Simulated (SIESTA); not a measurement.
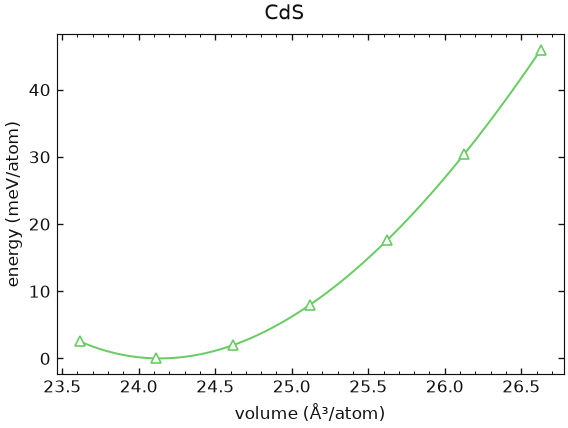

The figure shows the energy against volume for CdS, space group P6_3mc (No. 186).

The given structure:
```
CELL_PARAMETERS angstrom
4.15000 0.00000 0.00000
-2.07500 3.59401 0.00000
0.00000 0.00000 6.73700
ATOMIC_POSITIONS crystal
Cd 0.66667 0.33333 0.50000
Cd 0.33333 0.66667 0.00000
S 0.66667 0.33333 0.87500
S 0.33333 0.66667 0.37500
```

Computed with SIESTA 5.4.2: DFT in numerical atomic orbitals with pseudopotentials, no spin polarisation; energies at scaled volumes of the given cell, shape and fractions fixed, counted from the fit's minimum, third-order Birch-Murnaghan fit. Level: PBEsol with D3(BJ).

```
         setting                                                                     value
          k mesh                                                                     7×7×4
     occupations                                                               Fermi–Dirac
  smearing width                                                                   0.05 eV
      potentials  PseudoDojo 0.4 standard, converted to PSML, two zetas on semicore shells
program settings                                             basis DZP, mesh cutoff 800 Ry
```

What equilibrium volume and bulk modulus follow from the curve?

Answer. A third-order Birch–Murnaghan fit gives V0 = 24.14 Å³/atom, B0 = 68.9 GPa and B′ = 4.7.

Note: the atomic fractions, and in a volume scan the shape, are frozen while scaling, which makes layered, chain and framework solids too stiff.

The computed values:

| volume (Å³/atom) | energy (meV/atom) |
| --- | --- |
| 23.61 | 2.55 |
| 24.12 | 0.01 |
| 24.62 | 1.97 |
| 25.12 | 8.02 |
| 25.62 | 17.58 |
| 26.13 | 30.36 |
| 26.63 | 45.97 |

Timing: the PBEsol+D3(BJ) equation of state behind this (4 atoms in its input) took 3.5 min on one thread of Arm Neoverse V1. The host was shared, so the time is rough.
